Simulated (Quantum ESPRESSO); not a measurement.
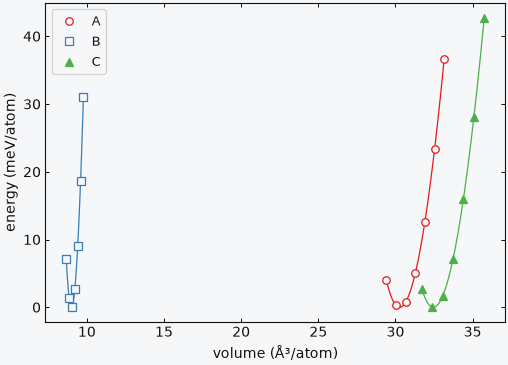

The picture above shows the energy against volume, with one curve for each compound, for MgO, SnTe and TePb (all in space group Fm-3m (No. 225)). The labels are replaced by letters.

Calculation (Quantum ESPRESSO 7.5): plane-wave DFT, no spin polarisation; energies at scaled volumes of the given cell, shape and fractions fixed, counted from the fit's minimum, third-order Birch-Murnaghan fit. Level: LDA.

occupations Fermi–Dirac; smearing width 0.05 eV; potentials PseudoDojo 0.4.1 SR LDA standard.

Question: Which letter stands for which compound?

Answer: A: SnTe; B: MgO; C: TePb.

Keep in mind: spin-orbit coupling left out, heavy elements (TePb).

Cost: 3 timed runs behind this (LDA equation of state; inputs of 2 atoms) took 59 s to 3.3 min of wall time each, on one thread of various AMD EPYC, Arm Neoverse and Intel Xeon processors. The hosts were shared with other jobs.
